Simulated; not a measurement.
# Single-point calculation, with input and output: SrTiO$_{3}$

- system: SrTiO$_{3}$ (Cmmm, 5 atoms in the cell)
- method: DFT r2SCAN+U, scalar-relativistic, plane waves, PAW, Ueff = 4 eV on Ti d, no spin polarisation

The structure derives from a Materials Project entry. It belongs to a series of runs on one base structure; here: shear of c along a, cell held, atoms relaxed: +1.5 %.

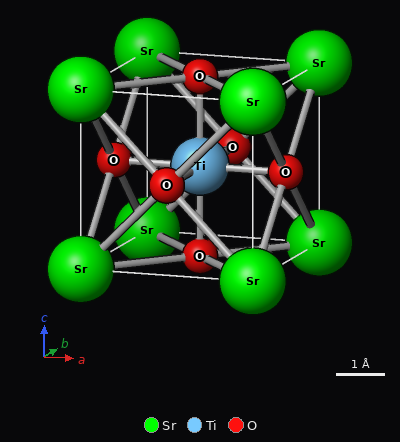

Figure 1. The structure (ball-and-stick view of the cell of the calculation, seen slightly off an axis).

**Summary**

| quantity | value |
| --- | --- |
| outcome | converged |
| space group (tolerance 0.01 Å) | Cmmm (65) |
| electrons treated | 40 |
| free energy | −7771.3343 eV |
| Fermi energy | 11.082 eV |
| gap on the k-point mesh | 2.75 eV |
| pressure | 0.05 GPa |
| largest force (length of the vector) | under 0.001 eV/Å |
| hardware | 1 thread of Intel Xeon @ 2.50GHz (Skylake/Cascade Lake), 96 GiB of memory available, shared host |
| wall time | 28 s |
| peak memory | 0.68 GiB |

**Input file**
```yaml
crystal:
  lattice:
    - [3.9177112476, 0.0, 0.0]
    - [0.0, 3.9177112476, 0.0]
    - [0.0587656687, 0.0, 3.9177112476]
  atoms:
    - { symbol: Sr, position: [0.0, 0.0, 0.0] }
    - { symbol: Ti, position: [0.5, 0.5, 0.5] }
    - { symbol: O, position: [0.5, 0.0, 0.5] }
    - { symbol: O, position: [0.5, 0.5, 0.0] }
    - { symbol: O, position: [0.0, 0.5, 0.5] }
basis:
  ecutwfc: 500
kpoints:
  mp_grid: { grid: [6, 6, 6] }
hamiltonian:
  xc: r2scan
  hubbard: { sites: [{ species: Ti, l: d, u_eff: 4.0 }] }
scf:
  occupations: { method: gaussian, width: 0.02 }
output:
  forces: true
  stress: true
  eigenvalues: true
  write_density: true
  write_potential: true
  elf: true
  volumetric_format: npy
```

Command:
```bash
dft run input.yaml --threads 1 --pin off --max-ram 2560MiB --backend cpu --events-out ev --progress --plain --runs-dir out
```

**Log**
```
Sr: projections on atomic orbitals take those of the free atom [Ar 3d10] 4s2 4p6 5s2, of charge +0.00 (hamiltonian.pseudopotentials.projection_atoms); the dataset's partial waves leave at most 2.8e-6 of an orbital's norm unspanned inside its sphere
Ti: projections on atomic orbitals take those of the free atom [Ne] 3s2 3p6 3d2 4s2, of charge +0.00 (hamiltonian.pseudopotentials.projection_atoms); the dataset's partial waves leave at most 4.1e-7 of an orbital's norm unspanned inside its sphere
O: projections on atomic orbitals take those of the free atom [He] 2s2 2p4, of charge +0.00 (hamiltonian.pseudopotentials.projection_atoms); the dataset's partial waves leave at most 1.9e-8 of an orbital's norm unspanned inside its sphere
Engine: dft, x86_64-unknown-linux-gnu
Pseudopotentials: kind: paw
Pseudopotential: Sr, paw, valence charge 10, recommended cutoff 500 eV (meta_gga), Sr.paw
Pseudopotential: Ti, paw, valence charge 12, recommended cutoff 500 eV (meta_gga), Ti.paw
Pseudopotential: O, paw, valence charge 6, recommended cutoff 500 eV (meta_gga), O.paw
Functional definition: r2SCAN
  parameter k0 = 0.174
  parameter k1 = 0.065
  parameter a1 = 4.9479
  exchange = r2scan_x(k0 = k0, k1 = k1, a1 = a1)
  correlation = r2scan_c
Crystal: 5 atoms, lattice volume = 60.131 Å³
Basis set: ecut = 500 eV, 1527 PW (Γ), exchange–correlation on 120×120×120 points (64 copies of the dense FFT grid, shifted against one another)
Bands: 25, of which v1, the nominal top of the filled ones, is band 20 counted from 1 (19 counted from 0)
Symmetry: 4 space group operations
Space group: P2/m (ITA 10), of the structure as read, at distance tolerance 3.9e-5 Å
k-points: 80 of 216
Non-local potential: Sr, projectors of the file, l = 0: 3, l = 1: 2, l = 2: 2
Non-local potential: Ti, projectors of the file, l = 0: 3, l = 1: 2, l = 2: 3, l = 3: 1
Non-local potential: O, projectors of the file, l = 0: 2, l = 1: 2, l = 2: 1
PAW form: soft (Blöchl's): semilocal exchange-correlation on the pseudo side does not see the compensation charge
PAW frozen core: Sr, regenerated for the run's functional (the file was generated under x = pbe(κ = 0.804, μ = 0.2195149727645171), c = pbe(β = 0.06672455060314922))
PAW frozen core: Ti, regenerated for the run's functional (the file was generated under x = pbe(κ = 0.804, μ = 0.2195149727645171), c = pbe(β = 0.06672455060314922))
PAW frozen core: O, regenerated for the run's functional (the file was generated under x = pbe(κ = 0.804, μ = 0.2195149727645171), c = pbe(β = 0.06672455060314922))
PAW one-centre angular grid: Sr, 302 points (default); XC on 160 Gauss nodes
PAW one-centre angular grid: Ti, 590 points (default); XC on 160 Gauss nodes
PAW one-centre angular grid: O, 302 points (default); XC on 160 Gauss nodes
Initial density: superposition of atomic densities (chi_scale 0.1, normalization cell, long waves kept (reshape's long-wave potential 0.00 eV rms))
Initial wavefunctions: pseudopotential atomic-orbital guess
Functional: x = r2scan, c = r2scan; τ floored in thin density (d = 2e-4 eV/Å³)
SCF iter   1: F=—  HF=-7771.467563 eV  |F-HF|=—  |Δ(HF+E_count)|=         —  Δρ=7.13e-2  dr2=3.66e0  dr2_τ=4.64e-1  ethr=3.10e-3  ⟨swp⟩=7.5  Hψ=10964  notcnv=0
preconditioner: auto → Resta (q_TF=auto, 2.549 Å⁻¹)  ε∞=4.3  [insulator: Δε(μ)=4.007 eV  Ē_g=14.500 eV  σ=0.020 eV  W_gap=1.00  n_scr=18 (ndim 8)  ℏωp=26.2 eV  f_vac=0.000  D(μ)=0.00/eV (n_scr^D=0)  ε∞_Penn≈4.3]
SCF iter   2: F=—  HF=-7771.270602 eV  |F-HF|=—  |Δ(HF+E_count)|=   1.97e-1  Δρ=3.65e-2  dr2=4.98e-1  dr2_τ=1.09e-1  ethr=3.10e-3  ⟨swp⟩=3.0  Hψ=4833  notcnv=0  defer=80
SCF iter   3: F=—  HF=-7771.310596 eV  |F-HF|=—  |Δ(HF+E_count)|=   4.00e-2  Δρ=1.57e-2  dr2=1.25e-1  dr2_τ=1.10e-2  ethr=1.24e-3  ⟨swp⟩=2.2  Hψ=3182  notcnv=0  defer=80
SCF iter   4: F=—  HF=-7771.333036 eV  |F-HF|=—  |Δ(HF+E_count)|=   2.24e-2  Δρ=5.11e-3  dr2=1.02e-2  dr2_τ=1.79e-3  ethr=3.13e-4  ⟨swp⟩=2.2  Hψ=3537  notcnv=0  defer=80
SCF iter   5: F=—  HF=-7771.334272 eV  |F-HF|=—  |Δ(HF+E_count)|=   1.24e-3  Δρ=1.40e-3  dr2=9.96e-4  dr2_τ=1.00e-4  ethr=2.56e-5  ⟨swp⟩=2.2  Hψ=3360  notcnv=0  defer=80
SCF iter   6: F=—  HF=-7771.334324 eV  |F-HF|=—  |Δ(HF+E_count)|=   5.17e-5  Δρ=1.62e-4  dr2=1.07e-5  dr2_τ=2.17e-6  ethr=2.49e-6  ⟨swp⟩=2.0  Hψ=3007  notcnv=0  defer=80
SCF iter   7: F=—  HF=-7771.334329 eV  |F-HF|=—  |Δ(HF+E_count)|=   4.55e-6  Δρ=4.64e-5  dr2=9.86e-7  dr2_τ=1.01e-7  ethr=2.67e-8  ⟨swp⟩=2.0  Hψ=3251  notcnv=0  defer=80
SCF iter   8: F=—  HF=-7771.334329 eV  |F-HF|=—  |Δ(HF+E_count)|=   5.28e-7  Δρ=4.25e-5  dr2=8.49e-7  dr2_τ=1.16e-7  ethr=2.50e-10  ⟨swp⟩=17.0  Hψ=17337  notcnv=0
SCF iter   9: F=-7771.334329 eV  HF=-7771.334329 eV  |F-HF|=3.07e-9  |Δ(HF+E_count)|=   1.80e-7  Δρ=3.23e-6  dr2=4.29e-9  dr2_τ=1.80e-9  ethr=2.50e-10  ⟨swp⟩=8.6  Hψ=15178  notcnv=0
SCF 1 converged in 9 iterations: F = -7771.334329 eV  dr2 = 4.29e-9
  greatest PAW one-centre occupation: 1.000 electrons in one spin orbital (limit 2), on the Ti atom at site 1 (counted from 0), in its partial waves of l = 0
SCF converged after 9 iterations
Free energy (F): -7771.334329 eV
Harris-Foulkes:  -7771.334329 eV  (|F-HF|=3.07e-9)
Internal energy: -7771.334329 eV  (E = F + TS)
E sigma→0 (E₀):  -7771.334329 eV
Fermi energy:    11.081684 eV
--- Per-component energies (eV) ---
  E_band       = -248.893375
  E_kinetic    = 1050.917035
  E_local      = -2388.035392  (includes V_loc(G=0)·N_el)
  E_nonlocal   = 342.898698
  E_hartree    = 832.342566
  E_xc         = -481.823913
  E_vxc        = -634.535971  (∫ρ·V_xc dr)
  E_hubbard    = 3.267908  (on-site DFT+U / exact-exchange correction)
  E_vhub       = 2.285644  (the Hubbard potential's part of the band-sum identity)
  E_paw        = -4248.488102  (= ΣΔE_a)
  E_vpaw       = -326.196077  (= ΣTr[D̂ρ^β])
  E_aug_tail   = 0.003255  (compensation charges beyond the density's cutoff)
  E_vtau       = 39.083248  (kinetic-family band-sum trace: ∫τ·v_τ [+ j·A + Jᵃ·Aᵃ] dr)
  E_ewald      = -2881.921067
  E_core_change = -0.495316  (= ΣΔE_core)
  E_smearing   = -0.000000  (= −TS)
  E_closure    = -0.000000  (closes the sum)
  Σ components = -7771.334329   (vs F -7771.334329, Δ=0.00e0)
--- Forces (eV/Å), atoms counted from 1 ---
  atom   1  Sr     0.00000000     0.00000000     0.00000000
  atom   2  Ti     0.00000000     0.00000000     0.00000000
  atom   3  O      0.00000000     0.00000000     0.00000000
  atom   4  O      0.00000000     0.00000000     0.00000000
  atom   5  O      0.00000000     0.00000000     0.00000000
  max |Σ_I F_I| component: 7.10e-30 eV/Å
--- Stress (GPa, compression-positive) ---
        0.034362       0.000000      -1.829444
        0.000000       0.047832       0.000000
       -1.829444       0.000000       0.062299
  P = ⅓ Tr σ = 0.0482 GPa (0.482 kbar)
--- Band table (eV; the first three rows and the last of 80) ---
  k-point 0: bands = ["-50.1120", "-25.2384", "-25.2316", "-25.2244", "-24.1210", "-8.7574", "-7.6817", "-7.6793", "-5.5064", "-5.4994", "-5.4924", "6.6658", "6.6938", "6.7227", "8.4494", "8.4838", "8.5127", "9.2289", "9.2655", "9.3088", "12.4560", "12.4783", "12.5036", "14.0187", "14.0194"]
  k-point 1: bands = ["-50.1116", "-25.2519", "-25.2310", "-25.2285", "-24.1129", "-8.7499", "-7.6809", "-7.6735", "-5.4863", "-5.4858", "-5.3605", "6.3366", "6.6930", "6.6947", "8.2033", "8.2222", "8.2773", "8.5412", "9.1288", "9.1323", "12.5118", "12.9323", "12.9350", "14.0355", "14.7811"]
  k-point 2: bands = ["-50.1106", "-25.2866", "-25.2297", "-25.2287", "-24.0969", "-8.8030", "-7.6583", "-7.5684", "-5.4597", "-5.4588", "-5.1178", "5.5943", "6.7017", "6.7020", "7.5557", "7.7398", "7.7438", "7.8826", "8.9449", "8.9457", "12.5813", "13.7287", "13.7306", "14.0574", "15.8811"]
  k-point 79: bands = ["-50.1085", "-25.2961", "-25.2904", "-25.2842", "-24.0622", "-7.4626", "-7.4432", "-7.4203", "-5.7348", "-5.7326", "-5.7299", "4.8053", "5.4099", "5.4117", "6.0854", "6.1160", "6.1463", "9.6860", "9.7004", "9.7074", "14.6451", "14.6571", "14.6706", "17.2000", "17.2563"]
Occupation matrices written to [file]
```

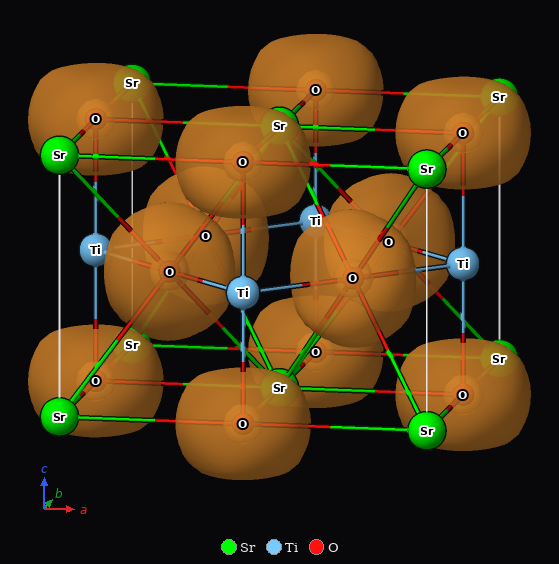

Figure 2. Isosurface of the ELF at 0.6 (orange), seen slightly off an axis. Only the valence region is drawn (cores and ρ < 0.01 e/Å³ removed). Sticks mark near contacts. The outline is the cell set on symmetry axes. Values along some short contacts: Ti–O (1.96 Å): the ELF is about 0.20 at the midpoint. In a PAW calculation such maps are meaningful between the atoms, not at the nuclei.

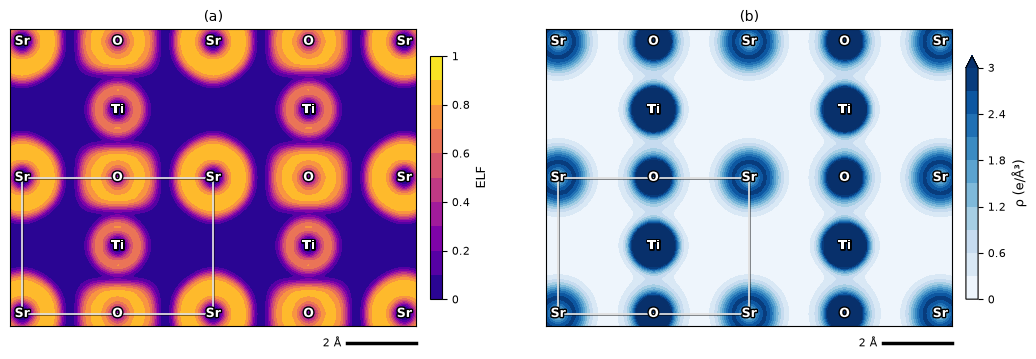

Figure 3. (a) electron localisation function; (b) valence charge density (pseudo) on the (010) plane of the conventional cell. The section cuts through Sr, Ti and O sites. Ti–O (1.96 Å): ρ at the midpoint is about 0.7 e/Å³; the ELF is about 0.20 at the midpoint. Away from the nuclei the density in this plane falls to 0.03 e/Å³ at its lowest. The strong features right at Sr and Ti lie inside the PAW spheres (semicore, d or f shells) and say nothing about bonding.
